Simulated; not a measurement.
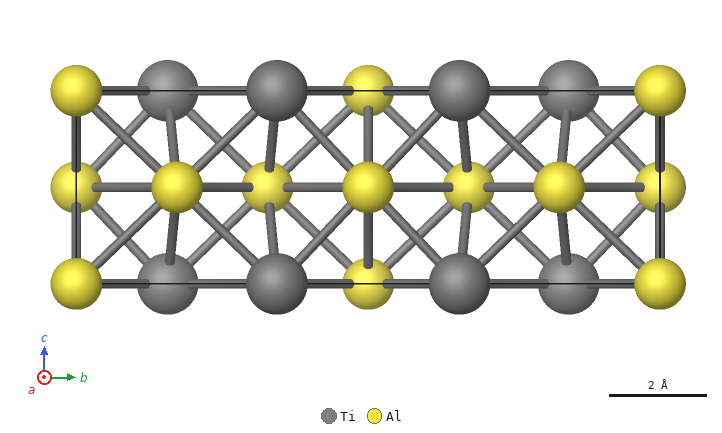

Crystal structure, ball-and-stick style, seen along the a axis. Thin lines show the conventional unit cell, with boundary atoms drawn in all their periodic places.

Unit-cell dimensions: a = 3.913 Å, b = 12.068 Å, c = 3.993 Å, α = 90.00°, β = 90.00°, γ = 90.00°.

Bonds are drawn for Al–Al up to 2.95 Å, Al–Ti up to 3.11 Å, Ti–Ti up to 3.11 Å (cut-off distances).

The composition is TiAl$_{2}$.

Q: What lattice type does the structure have?

A: Base-centred orthorhombic.

Q: What kind of network do the bonds form?

A: The bonds build a three-dimensional framework.

It goes back to a structure as deposited in the Crystallography Open Database. Earlier steps of the study, as a rule a relaxation of our own, may have changed the cell and positions, so they can lie some per cent off the listed ones. It went into a calculation with the program.

Cost: the r2SCAN single point behind this (6 atoms in its input) took 25 s of wall time on 2 threads of Intel Xeon Platinum 8259CL (Skylake/Cascade Lake), with a peak memory of 0.93 GiB. The host was shared, and the program was a development build.
